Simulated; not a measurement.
Here is a crystal structure:

```
Rb
1.0
     5.83648    0.00000    0.00000
     0.00000    5.83648    0.00000
     0.00000    0.00000    5.61200
Rb
2
Direct
  0.00000 0.00000 0.00000
  0.50000 0.50000 0.50000
```

**What crystal do these data define?**

The element is rubidium. The structure has I4/mmm (No. 139) symmetry and a body-centred tetragonal lattice. The cell holds two atoms. Rb is coordinated by eight Rb in a cubic arrangement at 4.99 Å. The bonds build a three-dimensional framework.

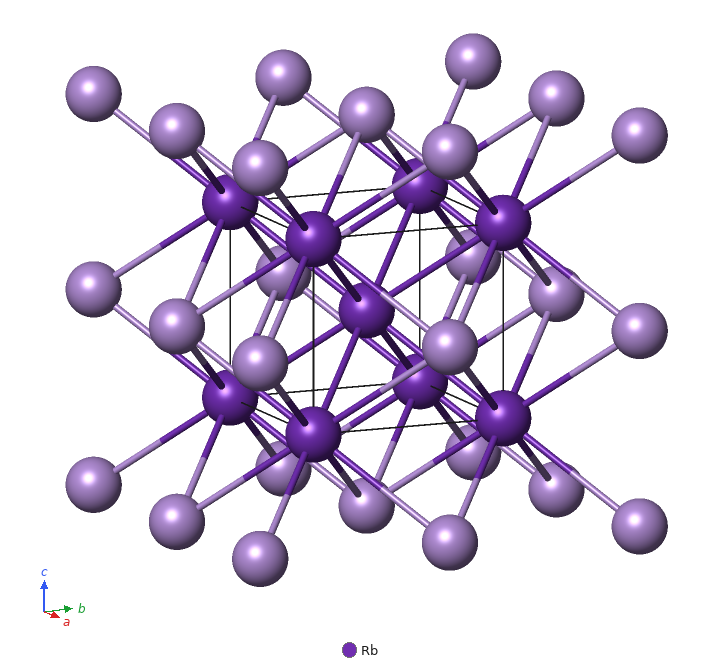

The crystal in a ball-and-stick representation, seen slightly off an axis. Thin lines show the conventional unit cell, with boundary atoms drawn in all their periodic places. The bonded neighbours beyond the faces are included, in fainter colours. Colours: rubidium purple.

Starting structure: a measured structure from the Crystallography Open Database. The cell was then strained or its atoms displaced on purpose. It went into a calculation with the program.

Timing: the PBE single point behind this took 9.8 s on one thread of Arm Neoverse V1, with a peak memory of 0.41 GiB. Command: `dft run input.yaml --threads 1 --pin off --max-ram 2560MiB --backend cpu --events-out ev --progress --plain --runs-dir out`. The host was shared, and the program was a development build.
